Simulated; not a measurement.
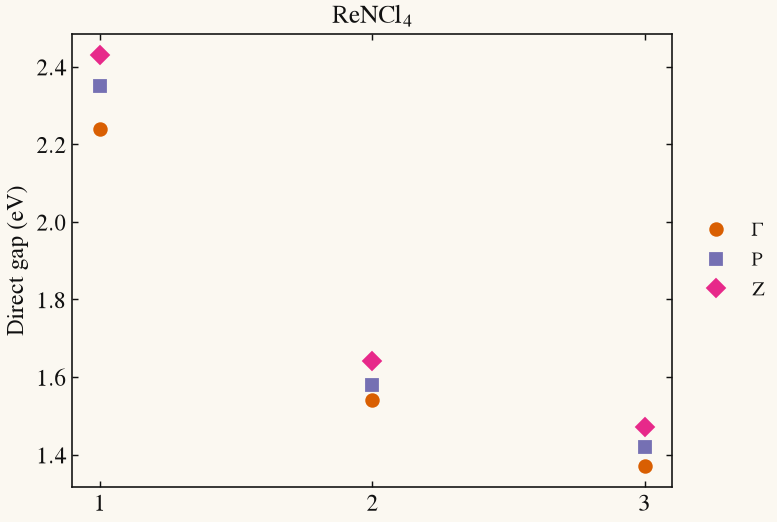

Direct gap at each named k point, by several methods on one cell of ReNCl4, space group I4 (No. 79), 6 atoms in the primitive cell, relaxed with r2SCAN+rVV10, then under +5.85 % uniaxial z strain; a = 8.217 Å, c = 4.237 Å (tetragonal axes). All runs are without spin-orbit coupling and carry no moments. Points keep the names that they have in the unstrained cell. The names follow the standardised cell of this lattice; in reduced coordinates of the cell that was run, P is (−0.75, 0.25, 0.25) and Z is (−0.309, −0.309, 0.309). The smallest gap is indirect or lies off these points.

Which column is which method? They are HSE06, PBE and r2SCAN.

1 is HSE06; 2 is r2SCAN; 3 is PBE.

```
method  program  Γ (eV)  P (eV)  Z (eV)
   PBE  unnamed    1.37    1.42    1.47
r2SCAN  unnamed    1.54    1.58    1.64
 HSE06  unnamed    2.24    2.35    2.43
```

Does HSE06 open these direct gaps by one amount over PBE?

The shifts are +0.87 eV at Γ, +0.93 eV at P and +0.96 eV at Z, and at points that aren't plotted +0.91 eV (X), +0.91 eV (N) and +0.93 eV (M): over the named points that both runs hold, a spread of 0.08 eV on a mean of 0.92 eV, so one shift describes them well.

Settings. PBE: built-in PAW set, 8×8×8 k mesh, 420 eV cutoff, Fermi-Dirac smearing of 0.02 eV. r2SCAN: built-in PAW set, 8×8×8 k mesh, 500 eV cutoff, fixed occupations. HSE06: built-in PAW set, 4×4×4 k mesh, 420 eV cutoff, fixed occupations.

Spin-orbit coupling is left out, which matters for Re. The cell comes from a database of computed structures, and whether it is the stable form of this composition wasn't checked. LDA, GGA and most meta-GGA functionals understate gaps. r2SCAN and HSE06: the PAW data sets were made with another functional. HSE06: the k mesh is thin for exact exchange. Over all k points computed the smallest gap is 1.07 eV in PBE, 1.24 eV in r2SCAN and 2.01 eV in HSE06, from the valence top at (0.219, 0.219, 0.281) in reduced coordinates to the conduction bottom at Γ. The names follow the standardised cell of this lattice; in reduced coordinates of the cell that was run, X is (−0.5, 0.5, 0), N is (−0.5, 0, 0.5) and M is (−0.5, 0.5, 0.5).

Wall time of the runs with 6 atoms in the input: PBE single point, 10 s; r2SCAN single point, 24 s; HSE06 single point, 2.2 min. They ran on 4 threads of Arm Neoverse V1. Launch command: `dft run input.yaml --threads 4 --pin off --max-ram 4608MiB --backend cpu --events-out ev --progress --plain --runs-dir out`. The times give a sense of scale, and aren't a controlled comparison. The hosts were shared, and the program was a development build.
